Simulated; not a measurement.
# Calculations on AlAs and related structures

## 1. Relaxation

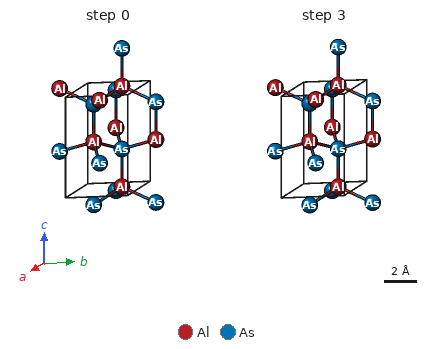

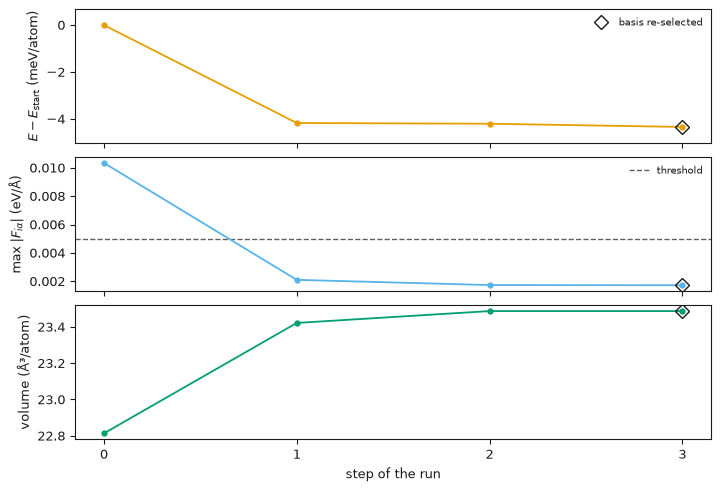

First and last geometry of a relaxation of a crystal of AlAs (set up in P6_3mc), with the history of the run. A ball-and-stick model of the cell of the calculation, seen slightly off an axis.

Level of theory: DFT PBE, scalar-relativistic, plane waves, PAW. Settings: plane-wave cutoff 420 eV; k-point mesh 9 × 9 × 4; occupations gaussian; smearing width 0.02 eV; no spin polarisation; cell and atoms relaxed; force threshold 0.005 eV/Å; at most 80 steps.

Did the run converge, and what did it change?

It converged. After 2 accepted moves (3 points after the start) the energy has fallen by 4.3 meV per atom. The largest force component goes from 0.01 to 0.0017 eV/Å. The pressure goes from 2.10 to 0.02 GPa. The SCF was repeated once at an unchanged geometry on a basis and grid sized afresh for the cell, which shifted the energy by 0.1 meV per atom at most. The atoms keep their places relative to the cell (all moves are under 0.005 Å). The volume changes by +3.0 %, with a = b 4.002 → 4.042 Å (+1.0 %), c 6.578 → 6.641 Å (+1.0 %). Some distances before and after: Al–As 2.454 → 2.478 Å, Al–As 2.464 → 2.488 Å. The space group stays P6_3mc (No. 186). The run took of the order of 25 core-seconds on a shared host.

## 2. Relaxation

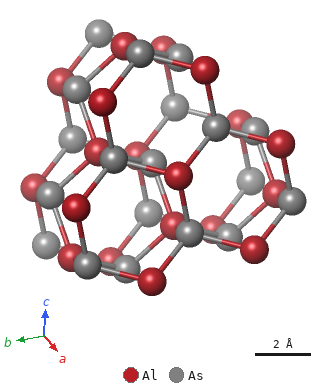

A defect cell of composition Al$_{23}$As$_{24}$, before the relaxation. A ball-and-stick model of the atoms within 5.8 Å of the atom that moves most (axes of the cell of the calculation), seen from a free direction.

Case: Al vacancy (site b), charge +0, atoms relaxed at the host's cell.

Level of theory: DFT PBE, scalar-relativistic, plane waves, PAW.

(plane-wave cutoff 420 eV; k-point mesh 2 × 2 × 2; occupations gaussian; smearing width 0.01 eV; mesh shifted by (0.5, 0.5, 0.5); collinear spin; atoms relaxed in a fixed cell; force threshold 0.025 eV/Å; at most 45 steps)

```
CELL_PARAMETERS angstrom
4.04170 -7.00043 -6.64093
-8.08340 0.00000 -6.64093
4.04170 7.00043 -6.64093
ATOMIC_POSITIONS crystal
Al 0.33310 0.49977 0.16644
Al 0.99977 0.66644 0.33310
Al 0.49977 0.16644 0.33310
Al 0.49977 0.66644 0.83310
Al 0.16644 0.33310 0.49977
Al 0.83310 0.99977 0.16644
Al 0.16644 0.83310 0.99977
Al 0.83310 0.49977 0.66644
Al 0.66644 0.33310 0.99977
Al 0.33310 0.99977 0.66644
Al 0.99977 0.16644 0.83310
Al 0.66644 0.49977 0.33310
Al 0.33310 0.16644 0.99977
Al 0.99977 0.33310 0.16644
Al 0.49977 0.83310 0.16644
Al 0.49977 0.33310 0.66644
Al 0.16644 0.99977 0.33310
Al 0.83310 0.66644 0.99977
Al 0.16644 0.49977 0.83310
Al 0.83310 0.16644 0.49977
Al 0.66644 0.99977 0.83310
Al 0.33310 0.66644 0.49977
Al 0.99977 0.83310 0.66644
As 0.54156 0.70823 0.37490
As 0.20823 0.37490 0.04156
As 0.87490 0.54156 0.20823
As 0.37490 0.04156 0.20823
As 0.37490 0.54156 0.70823
As 0.04156 0.20823 0.37490
As 0.70823 0.87490 0.04156
As 0.04156 0.70823 0.87490
As 0.70823 0.37490 0.54156
As 0.54156 0.20823 0.87490
As 0.20823 0.87490 0.54156
As 0.87490 0.04156 0.70823
As 0.54156 0.37490 0.20823
As 0.20823 0.04156 0.87490
As 0.87490 0.20823 0.04156
As 0.37490 0.70823 0.04156
As 0.37490 0.20823 0.54156
As 0.04156 0.87490 0.20823
As 0.70823 0.54156 0.87490
As 0.04156 0.37490 0.70823
As 0.70823 0.04156 0.37490
As 0.54156 0.87490 0.70823
As 0.20823 0.54156 0.37490
As 0.87490 0.70823 0.54156
```

**Predict the outcome.**

The energy falls by 87.1 meV per cell of the calculation in 2 geometry steps. The largest force component goes from 0.24 to 0.023 eV/Å. The largest moves, 0.13 Å, are those of As44, As45 and As47. As44 goes roughly along [0 −2 1]. Largest moves by element: As 0.13 Å, Al 0.06 Å. The lattice vectors keep their values. Among the contacts that change: Al3–As36 2.478 → 2.508 Å, Al6–As38 2.478 → 2.502 Å, Al12–As36 2.488 → 2.510 Å, Al20–As29 2.478 → 2.491 Å. Among the angles between lasting bonds that change: As38–Al6–As44 109.3° → 112.4°, Al3–As44–Al6 109.3° → 106.7°, As29–Al20–As44 109.6° → 111.9°. The program noted that the starting moments weren't kept. The run took about 26 core-minutes on a shared host.

After the run, drawn alike:

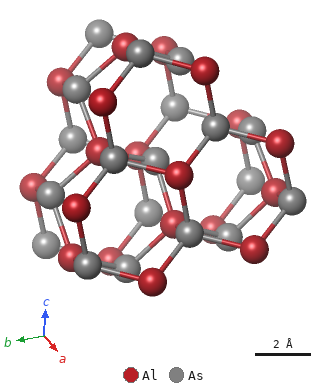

## 3. Defect

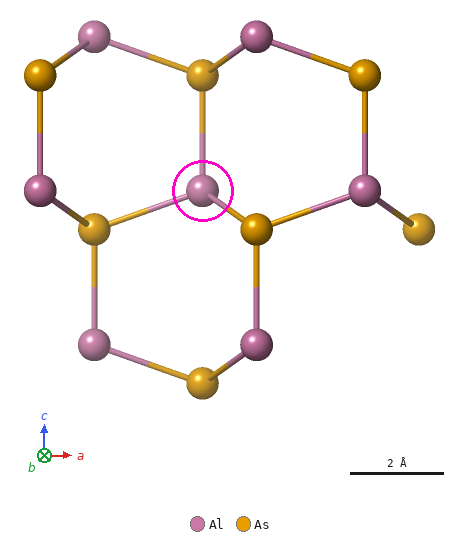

Perfect AlAs. A ball-and-stick model of the atoms within 5.4 Å of one point, in a slice 4.2 Å thick across the line of sight, seen along the b axis.

These are results of an electronic-structure code, DFT PBE, scalar-relativistic, plane waves, PAW, not measurements. (plane-wave cutoff 420 eV; k-point mesh 2 × 2 × 2; occupations gaussian; smearing width 0.01 eV; mesh shifted by (0.5, 0.5, 0.5); collinear spin) The cell is small and the k-mesh coarse, so the numbers are rough. The axes drawn are those of the host's conventional cell.

An aluminium atom is taken out (a vacancy) at the ringed place, in charge state 0. The supercell has 48 sites, and the atoms are relaxed at the host's cell.

> How do the neighbours respond?

Around the empty Al site the host had 4 As at 2.48 to 2.49 Å; after relaxation the nearest atoms are 4 As at 2.34 to 2.40 Å. Of the host's atoms, an arsenic atom moves furthest from its site, by 0.14 Å. The cell's net moment is 1.00 μB. Relaxing the atoms from the host's sites lowers the energy by 0.09 eV. At a tolerance of 0.02 Å the relaxed supercell has space group R3.

The relaxed defect, seen from the same direction:

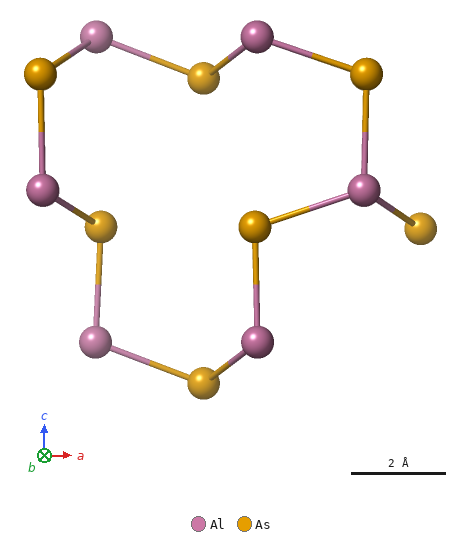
